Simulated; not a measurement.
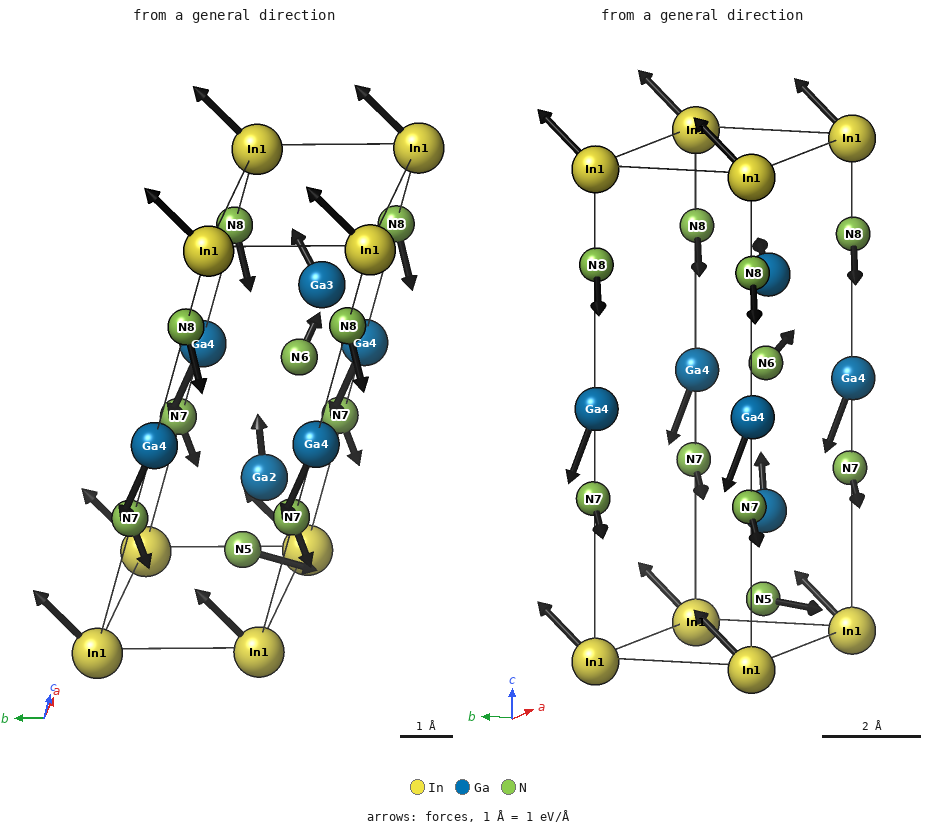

Crystal structure, spheres-only style, seen from two general directions. Thin lines show the simulation cell, with boundary atoms drawn in all their periodic places. The arrows are the computed forces on the atoms.

System: InGa₃N₄. Method used: unnamed code, DFT PBEsol, scalar-relativistic, plane waves, PAW. It ran with a 420 eV plane-wave basis, Brillouin-zone sampling on a 12×12×4 mesh, Gaussian smearing of 0.05 eV, no spin polarisation.

Are the forces small enough to call this converged?

No. The atoms still feel forces of up to about 1.4 eV/Å, far above a usual threshold of 0.01 to 0.03 eV/Å.

On average, how strongly is each element pushed?

Mean magnitudes: about In 1.4 eV/Å, Ga 0.99 eV/Å, N 0.9 eV/Å.

The initial geometry was a structure listed in the Materials Project. The cell was then strained or its atoms displaced on purpose. It was the input of a calculation with the program.

Time and hardware: the PBEsol single point behind this (8 atoms in its input) took 85 s on 2 threads of Arm Neoverse V1, with a peak memory of 1 GiB. The host was shared, and the program was a development build.
